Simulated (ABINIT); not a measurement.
Density-of-states run of TlI (part 2 of 4)

The same run, continued: TlI (Pm-3m, 2 atoms in the cell); Kohn-Sham DFT of a periodic cell, PBE with D3, PseudoDojo NC SR PBE v0.4.1 standard, no spin polarisation (ABINIT 10.8.3); cutoff 952.4 eV, 6×6×6 k-mesh, cold-b of 0.05 eV. The structure derives from an entry of the Crystallography Open Database.

Geometry of the input (Å; fractional positions):
```
4.1980  0.0000  0.0000
0.0000  4.1980  0.0000
0.0000  0.0000  4.1980
Tl 0.0000  0.0000  0.0000
I  0.5000  0.5000  0.5000
```

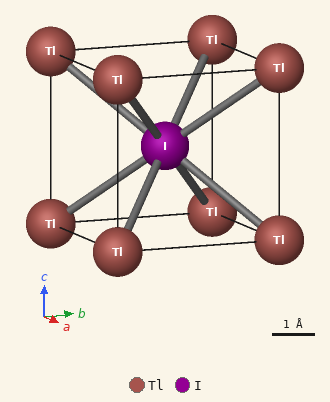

Figure 1. The structure as given in the input (ball-and-stick view of the cell of the calculation, seen slightly off an axis).

**The program's output, continued**
```
    2       0.000000000000      0.000000000000      0.000000000000

 cartesian coordinates (angstrom) at end:
    1      0.00000000000000     0.00000000000000     0.00000000000000
    2      2.09900000000000     2.09900000000000     2.09900000000000

 cartesian forces (hartree/bohr) at end:
    1     -0.00000000000000    -0.00000000000000    -0.00000000000000
    2     -0.00000000000000    -0.00000000000000    -0.00000000000000
 frms,max,avg= 0.0000000E+00 0.0000000E+00   0.000E+00  0.000E+00  0.000E+00 h/b

 cartesian forces (eV/Angstrom) at end:
    1     -0.00000000000000    -0.00000000000000    -0.00000000000000
    2     -0.00000000000000    -0.00000000000000    -0.00000000000000
 frms,max,avg= 0.0000000E+00 0.0000000E+00   0.000E+00  0.000E+00  0.000E+00 e/A
 length scales=  7.933070276561  7.933070276561  7.933070276561 bohr
              =  4.198000000000  4.198000000000  4.198000000000 angstroms
 Fermi (or HOMO) energy (eV) =   2.68270   Average Vxc (eV)=  -8.94397
 Eigenvalues (   eV  ) for nkpt=  20  k points:
 kpt#   1, nband= 14, wtk=  0.00463, kpt=  0.0000  0.0000  0.0000 (reduced coord)
  -9.58524   -8.10085   -8.10085   -7.99317   -7.99317   -7.99317   -2.28482    1.20164
   1.20164    1.20164    7.97891    7.97891    8.68153    8.68153
 kpt#   2, nband= 14, wtk=  0.02778, kpt=  0.1667  0.0000  0.0000 (reduced coord)
  -9.50382   -8.09929   -8.07950   -8.00299   -8.00299   -7.99234   -2.56500    1.27365
   1.33481    1.33481    6.94456    8.14194    8.21760    8.21760
 kpt#   3, nband= 14, wtk=  0.02778, kpt=  0.3333  0.0000  0.0000 (reduced coord)
  -9.32663   -8.09617   -8.03771   -8.02248   -8.02248   -7.99070   -3.12709    1.63571
   1.63571    1.67272    5.08498    7.33757    7.33757    8.57996
 kpt#   4, nband= 14, wtk=  0.01389, kpt=  0.5000  0.0000  0.0000 (reduced coord)
  -9.22926   -8.09460   -8.03214   -8.03214   -8.01756   -7.98987   -3.40632    1.80977
   1.80977    2.11868    4.09546    6.90940    6.90940    8.92626
 kpt#   5, nband= 14, wtk=  0.05556, kpt=  0.1667  0.1667  0.0000 (reduced coord)
  -9.43434   -8.08819   -8.06718   -8.00323   -8.00303   -8.00010   -2.66880    0.63344
   1.44950    1.90302    6.24047    7.65952    7.99759    8.88170
 kpt#   6, nband= 14, wtk=  0.11111, kpt=  0.3333  0.1667  0.0000 (reduced coord)
  -9.28798   -8.08175   -8.02751   -8.02028   -7.99890   -7.99673   -2.98898    0.54596
   1.70359    1.95543    5.19202    7.21946    7.45648    9.31666
 kpt#   7, nband= 14, wtk=  0.05556, kpt=  0.5000  0.1667  0.0000 (reduced coord)
  -9.21097   -8.07971   -8.02935   -8.00667   -7.99769   -7.98948   -3.19378    0.91308
   1.53209    1.84661    4.98727    6.80084    7.15063    9.48661
 kpt#   8, nband= 14, wtk=  0.05556, kpt=  0.3333  0.3333  0.0000 (reduced coord)
  -9.21335   -8.06457   -8.01709   -8.01399   -7.99518   -7.93216   -2.70259   -0.25421
   1.09272    1.84708    5.67331    7.19441    7.68506    9.86344
 kpt#   9, nband= 14, wtk=  0.05556, kpt=  0.5000  0.3333  0.0000 (reduced coord)
  -9.17780   -8.05963   -8.02376   -8.01323   -7.97560   -7.89163   -2.58659   -0.19305
   0.26302    1.92325    6.23009    6.85590    7.77988    9.73444
 kpt#  10, nband= 14, wtk=  0.01389, kpt=  0.5000  0.5000  0.0000 (reduced coord)
  -9.16292   -8.05330   -8.02096   -8.02096   -7.95659   -7.83572   -1.99286   -0.62547
  -0.62547    1.96317    6.96991    6.96991    8.25749    9.07740
 kpt#  11, nband= 14, wtk=  0.03704, kpt=  0.1667  0.1667  0.1667 (reduced coord)
  -9.37254   -8.06581   -8.06581   -8.01093   -8.01093   -7.98823   -2.69421    0.78767
   0.78767    2.19903    6.39388    7.20320    7.20320    9.85490
 kpt#  12, nband= 14, wtk=  0.11111, kpt=  0.3333  0.1667  0.1667 (reduced coord)
  -9.24449   -8.06290   -8.03254   -8.02228   -8.00912   -7.96756   -2.84970    0.46730
   1.14787    1.85404    5.75392    6.22893    7.62643    9.92367
 kpt#  13, nband= 14, wtk=  0.05556, kpt=  0.5000  0.1667  0.1667 (reduced coord)
  -9.17847   -8.06115   -8.04353   -8.00829   -7.99866   -7.95429   -2.98442    0.77086
   1.23573    1.36684    5.52648    5.73268    7.99754   10.09322
 kpt#  14, nband= 14, wtk=  0.11111, kpt=  0.3333  0.3333  0.1667 (reduced coord)
  -9.15828   -8.04173   -8.03441   -8.02775   -7.99390   -7.92605   -2.54354   -0.06752
   1.02453    1.26793    5.52246    6.33723    7.19607   10.54126
 kpt#  15, nband= 14, wtk=  0.11111, kpt=  0.5000  0.3333  0.1667 (reduced coord)
  -9.11600   -8.04242   -8.03575   -8.02636   -7.97419   -7.90430   -2.39442   -0.04022
   0.32755    1.38940    5.48756    5.96023    7.43950   10.26064
 kpt#  16, nband= 14, wtk=  0.02778, kpt=  0.5000  0.5000  0.1667 (reduced coord)
  -9.08639   -8.03579   -8.03579   -8.02860   -7.95611   -7.88007   -1.84250   -0.42488
  -0.42488    1.48877    5.99073    5.99073    6.49465   10.16321
 kpt#  17, nband= 14, wtk=  0.03704, kpt=  0.3333  0.3333  0.3333 (reduced coord)
  -9.04198   -8.05416   -8.05416   -7.99206   -7.99206   -7.93498   -2.14563    0.38868
   0.38868    0.75565    4.98190    4.98190    6.48128   11.52276
 kpt#  18, nband= 14, wtk=  0.05556, kpt=  0.5000  0.3333  0.3333 (reduced coord)
  -8.98044   -8.06708   -8.05229   -7.99123   -7.96822   -7.95149   -1.88168    0.21633
   0.30047    0.68902    4.33797    5.03482    5.82101   12.09894
 kpt#  19, nband= 14, wtk=  0.02778, kpt=  0.5000  0.5000  0.3333 (reduced coord)
  -8.90478   -8.06493   -8.06493   -7.99598   -7.97928   -7.95515   -1.47584    0.07364
   0.07364    0.73254    4.51847    4.51847    4.59239   12.69976
 kpt#  20, nband= 14, wtk=  0.00463, kpt=  0.5000  0.5000  0.5000 (reduced coord)
  -8.78798   -8.07925   -8.07925   -8.07925   -7.95467   -7.95467   -1.24143    0.41350
   0.41350    0.41350    3.81671    3.81671    3.81671   14.95065
 Total charge density [el/Bohr^3]
)     Maximum=    7.0032E-01  at reduced coord.    0.9333    0.9333    0.9333
)Next maximum=    7.0032E-01  at reduced coord.    0.0667    0.9333    0.9333
)     Minimum=    1.2660E-04  at reduced coord.    0.0000    0.0000    0.0000
)Next minimum=    1.8977E-03  at reduced coord.    0.4889    0.4889    0.4889
   Integrated=    2.0000E+01

--- !EnergyTerms
iteration_state     : {dtset: 1, }
comment             : Components of total free energy in Hartree
kinetic             :  3.45843669747875E+01
hartree             :  1.46592586350570E+01
xc                  : -2.31548075578294E+01
Ewald energy        : -4.81833117834982E+01
psp_core            :  2.26589389236840E+00
local_psp           : -4.52808256831511E+01
non_local_psp       : -8.68081318607154E+00
VdWaals_dft_d       : -1.87858341802482E-02
internal            : -7.38090245425177E+01
'-kT*entropy'       :  8.70013944790867E-16
total_energy        : -7.38090245425177E+01
total_energy_eV     : -2.00844587526554E+03
band_energy         : -3.60246350755288E+00
...

 Cartesian components of stress tensor (hartree/bohr^3)
  sigma(1 1)= -3.91172837E-05  sigma(3 2)=  0.00000000E+00
  sigma(2 2)= -3.91172837E-05  sigma(3 1)=  0.00000000E+00
  sigma(3 3)= -3.91172837E-05  sigma(2 1)=  0.00000000E+00

-Cartesian components of stress tensor (GPa)         [Pressure=  1.1509E+00 GPa]
- sigma(1 1)= -1.15087022E+00  sigma(3 2)=  0.00000000E+00
- sigma(2 2)= -1.15087022E+00  sigma(3 1)=  0.00000000E+00
- sigma(3 3)= -1.15087022E+00  sigma(2 1)=  0.00000000E+00

================================================================================
== DATASET  2 ==================================================================

--- !DatasetInfo
iteration_state: {dtset: 2, }
dimensions: {natom: 2, nkpt: 35, mband: 16, nsppol: 1, nspinor: 1, nspden: 1, mpw: 4957, }
cutoff_energies: {ecut:  35.0, pawecutdg:  -1.0, }
electrons: {nelect:   2.00000000E+01, charge:   0.00000000E+00, occopt:   5.00000000E+00, tsmear:   1.83746611E-03, }
meta: {optdriver: 0, ionmov: 0, optcell: 0, iscf: -3, paral_kgb: 0, }
...

 mkfilename : getden/=0, take file _DEN from output of DATASET   1.

 Exchange-correlation functional for the present dataset will be:
  GGA: Perdew-Burke-Ernzerhof functional - ixc=11
  J.P.Perdew, K.Burke, M.Ernzerhof, PRL 77, 3865 (1996)

 Real(R)+Recip(G) space primitive vectors, cartesian coordinates (Bohr,Bohr^-1):
 R(1)=  7.9330703  0.0000000  0.0000000  G(1)=  0.1260546  0.0000000  0.0000000
 R(2)=  0.0000000  7.9330703  0.0000000  G(2)=  0.0000000  0.1260546  0.0000000
 R(3)=  0.0000000  0.0000000  7.9330703  G(3)=  0.0000000  0.0000000  0.1260546
 Unit cell volume ucvol=  4.9925670E+02 bohr^3
 Angles (23,13,12)=  9.00000000E+01  9.00000000E+01  9.00000000E+01 degrees

 getcut: wavevector=  0.0000  0.0000  0.0000  ngfft=  45  45  45
         ecut(hartree)=     35.000   => boxcut(ratio)=   2.08263
--------------------------------------------------------------------------------

================================================================================

--- !BeginCycle
iteration_state: {dtset: 2, }
solver: {iscf: -3, nstep: 100, nline: 4, wfoptalg: 0, }
tolerances: {tolwfr: 1.00E-10, }
...

     iter   Etot(hartree)      deltaE(h)  residm     vres2
 Non-SCF case, kpt    1 (  0.00000  0.00000  0.00000), residuals and eigenvalues=
  5.43E-11  6.91E-11  7.92E-11  4.97E-11  4.93E-11  8.16E-11  5.16E-11  3.25E-11
  4.83E-11  4.66E-11  4.08E-11  2.37E-11  9.51E-11  5.56E-11  7.58E-11  2.75E-06
 -3.5225E-01 -2.9770E-01 -2.9770E-01 -2.9374E-01 -2.9374E-01 -2.9374E-01
 -8.3966E-02  4.4160E-02  4.4160E-02  4.4160E-02  2.9322E-01  2.9322E-01
  3.1904E-01  3.1904E-01  3.1904E-01  4.5003E-01
 Non-SCF case, kpt    2 (  0.12500  0.00000  0.00000), residuals and eigenvalues=
  8.21E-11  4.14E-11  3.72E-11  4.68E-11  8.20E-11  3.07E-11  3.61E-11  8.87E-11
  4.68E-11  2.32E-11  4.88E-11  3.67E-11  3.71E-11  5.92E-11  9.96E-11  5.81E-04
 -3.5052E-01 -2.9767E-01 -2.9724E-01 -2.9396E-01 -2.9396E-01 -2.9373E-01
 -8.9984E-02  4.5365E-02  4.6983E-02  4.6983E-02  2.7169E-01  2.9662E-01
  3.0897E-01  3.0897E-01  3.3047E-01  4.8072E-01
 Non-SCF case, kpt    3 (  0.25000  0.00000  0.00000), residuals and eigenvalues=
  3.70E-11  4.40E-11  3.32E-11  4.24E-11  8.93E-11  4.87E-11  2.71E-11  6.23E-11
  8.17E-11  3.04E-11  7.60E-11  4.91E-11  3.75E-11  8.84E-11  8.55E-10  2.88E-04
 -3.4610E-01 -2.9759E-01 -2.9614E-01 -2.9446E-01 -2.9446E-01 -2.9368E-01
 -1.0461E-01  5.2334E-02  5.4339E-02  5.4339E-02  2.1980E-01  2.8559E-01
  2.8559E-01  3.0634E-01  3.8388E-01  4.6678E-01
 Non-SCF case, kpt    4 (  0.37500  0.00000  0.00000), residuals and eigenvalues=
  2.39E-11  5.73E-11  2.44E-11  6.03E-11  5.72E-11  8.75E-11  3.75E-11  5.46E-11
  3.30E-11  6.77E-11  4.38E-11  7.76E-11  2.34E-11  8.79E-11  2.67E-07  2.46E-06
 -3.4129E-01 -2.9750E-01 -2.9507E-01 -2.9497E-01 -2.9497E-01 -2.9364E-01
 -1.1917E-01  6.2675E-02  6.2675E-02  6.6901E-02  1.7279E-01  2.6313E-01
  2.6313E-01  3.1991E-01  4.2645E-01  4.6064E-01
 Non-SCF case, kpt    5 (  0.50000  0.00000  0.00000), residuals and eigenvalues=
  2.96E-11  6.53E-11  2.09E-11  5.09E-11  7.81E-11  3.89E-11  7.46E-11  8.94E-11
  8.85E-11  5.05E-11  3.77E-11  2.42E-11  4.70E-11  6.44E-11  4.82E-09  6.64E-05
 -3.3917E-01 -2.9747E-01 -2.9518E-01 -2.9518E-01 -2.9464E-01 -2.9362E-01
 -1.2518E-01  6.6508E-02  6.6508E-02  7.7860E-02  1.5051E-01  2.5392E-01
  2.5392E-01  3.2803E-01  4.0952E-01  5.2459E-01
 Non-SCF case, kpt    6 (  0.12500  0.12500  0.00000), residuals and eigenvalues=
  3.74E-11  2.63E-11  5.44E-11  3.69E-11  4.88E-11  5.92E-11  3.28E-11  4.95E-11
  3.45E-11  3.66E-11  4.16E-11  4.61E-11  3.56E-11  7.15E-11  8.66E-11  4.01E-05
 -3.4892E-01 -2.9742E-01 -2.9698E-01 -2.9405E-01 -2.9397E-01 -2.9389E-01
 -9.3545E-02  3.1401E-02  4.9587E-02  6.1546E-02  2.5478E-01  2.8542E-01
  3.0234E-01  3.1492E-01  3.5047E-01  4.5943E-01
 Non-SCF case, kpt    7 (  0.25000  0.12500  0.00000), residuals and eigenvalues=
  9.20E-11  3.29E-11  3.17E-11  3.55E-11  5.57E-11  7.65E-11  6.51E-11  8.56E-11
  8.46E-11  6.50E-11  4.75E-11  5.39E-11  3.02E-11  2.95E-11  7.32E-08  1.55E-03
 -3.4491E-01 -2.9727E-01 -2.9594E-01 -2.9443E-01 -2.9423E-01 -2.9387E-01
 -1.0375E-01  2.6373E-02  5.6326E-02  7.2051E-02  2.1178E-01  2.7710E-01
  2.8508E-01  3.2650E-01  3.9344E-01  4.5632E-01
 Non-SCF case, kpt    8 (  0.37500  0.12500  0.00000), residuals and eigenvalues=
  5.10E-11  9.08E-11  9.35E-11  4.32E-11  5.12E-11  2.07E-11  3.18E-11  8.70E-11
  7.39E-11  4.69E-11  8.67E-11  4.76E-11  6.23E-11  2.24E-11  2.57E-05  6.41E-04
 -3.4063E-01 -2.9717E-01 -2.9492E-01 -2.9487E-01 -2.9428E-01 -2.9381E-01
 -1.1557E-01  3.4536E-02  6.3870E-02  7.2565E-02  1.8093E-01  2.6011E-01
  2.6677E-01  3.3513E-01  4.4274E-01  4.6862E-01
 Non-SCF case, kpt    9 (  0.50000  0.12500  0.00000), residuals and eigenvalues=
  8.39E-11  4.81E-11  4.99E-11  3.47E-11  6.47E-11  3.05E-11  8.35E-11  5.91E-11
  4.58E-11  4.69E-11  9.35E-11  5.19E-11  3.72E-11  3.51E-11  2.04E-06  4.54E-04
 -3.3877E-01 -2.9714E-01 -2.9512E-01 -2.9442E-01 -2.9427E-01 -2.9379E-01
 -1.2077E-01  4.5092E-02  6.5263E-02  6.7297E-02  1.7172E-01  2.5096E-01
  2.5896E-01  3.4045E-01  4.3343E-01  4.9442E-01
 Non-SCF case, kpt   10 (  0.25000  0.25000  0.00000), residuals and eigenvalues=
  4.01E-11  5.74E-11  4.97E-11  3.96E-11  9.59E-11  9.28E-11  1.43E-11  2.45E-11
  3.67E-11  2.97E-11  4.91E-11  5.07E-11  5.59E-11  7.33E-11  1.07E-05  3.62E-05
 -3.4201E-01 -2.9680E-01 -2.9517E-01 -2.9441E-01 -2.9425E-01 -2.9349E-01
 -1.0315E-01  5.8586E-03  6.1375E-02  7.1261E-02  1.9841E-01  2.7279E-01
  2.8211E-01  3.5420E-01  4.2086E-01  4.2134E-01
 Non-SCF case, kpt   11 (  0.37500  0.25000  0.00000), residuals and eigenvalues=
  3.43E-11  9.60E-11  3.40E-11  7.72E-11  7.80E-11  9.54E-11  8.61E-11  3.89E-11
  6.18E-11  4.57E-11  8.87E-11  6.07E-11  3.56E-11  6.20E-11  2.66E-07  4.14E-05
 -3.3908E-01 -2.9657E-01 -2.9479E-01 -2.9423E-01 -2.9416E-01 -2.9244E-01
 -1.0565E-01  3.0152E-03  5.1404E-02  6.6841E-02  1.9999E-01  2.6065E-01
  2.7636E-01  3.6108E-01  4.2877E-01  4.3719E-01
 Non-SCF case, kpt   12 (  0.50000  0.25000  0.00000), residuals and eigenvalues=
  8.99E-11  3.63E-11  6.97E-11  6.90E-11  2.74E-11  6.70E-11  5.34E-11  3.53E-11
  2.94E-11  5.78E-11  8.71E-11  3.15E-11  8.07E-11  3.53E-11  1.80E-05  6.22E-06
 -3.3787E-01 -2.9650E-01 -2.9497E-01 -2.9420E-01 -2.9372E-01 -2.9189E-01
 -1.0780E-01  1.1149E-02  3.4084E-02  6.9251E-02  2.0678E-01  2.4976E-01
  2.7314E-01  3.6202E-01  4.4232E-01  4.4573E-01
 Non-SCF case, kpt   13 (  0.37500  0.37500  0.00000), residuals and eigenvalues=
  4.12E-11  2.91E-11  6.46E-11  5.99E-11  3.86E-11  5.91E-11  7.09E-11  5.49E-11
  5.92E-11  2.89E-11  2.76E-11  5.00E-11  3.72E-11  6.35E-11  3.67E-07  4.39E-06
 -3.3762E-01 -2.9619E-01 -2.9469E-01 -2.9461E-01 -2.9324E-01 -2.9022E-01
 -9.3567E-02 -1.5155E-02  1.9445E-02  6.9949E-02  2.2231E-01  2.6095E-01
  2.8734E-01  3.5630E-01  4.1790E-01  4.1792E-01
 Non-SCF case, kpt   14 (  0.50000  0.37500  0.00000), residuals and eigenvalues=
  2.29E-11  5.32E-11  4.20E-11  7.46E-11  2.59E-11  8.23E-11  5.73E-11  5.39E-11
  3.20E-11  6.41E-11  3.51E-11  5.70E-11  5.41E-11  8.15E-11  5.48E-06  3.61E-04
 -3.3705E-01 -2.9608E-01 -2.9483E-01 -2.9460E-01 -2.9282E-01 -2.8918E-01
 -8.7967E-02 -1.3903E-02 -2.0045E-03  7.1281E-02  2.3899E-01  2.5344E-01
  2.9234E-01  3.5016E-01  4.0854E-01  4.2139E-01
 Non-SCF case, kpt   15 (  0.50000  0.50000  0.00000), residuals and eigenvalues=
  3.02E-11  5.98E-11  4.96E-11  9.59E-11  2.88E-11  4.95E-11  3.47E-11  4.01E-11
  5.89E-11  5.27E-11  3.06E-11  5.57E-11  6.70E-11  6.20E-11  9.53E-06  4.80E-11
 -3.3673E-01 -2.9595E-01 -2.9476E-01 -2.9476E-01 -2.9240E-01 -2.8796E-01
 -7.3236E-02 -2.2986E-02 -2.2986E-02  7.2145E-02  2.5614E-01  2.5614E-01
  3.0346E-01  3.3359E-01  3.9518E-01  4.1034E-01
 Non-SCF case, kpt   16 (  0.12500  0.12500  0.12500), residuals and eigenvalues=
  5.60E-11  5.72E-11  6.89E-11  5.10E-11  7.27E-11  5.72E-11  8.87E-11  4.34E-11
  3.72E-11  9.65E-11  5.29E-11  3.85E-11  8.83E-11  4.45E-11  5.07E-10  6.42E-06
```

Run time: the ABINIT run behind this (2 atoms in its input) took 81 s on one thread of Arm Neoverse V1. Launch command: `abinit run.abi > log 2>&1`. The host was shared with other jobs, which can slow a run.
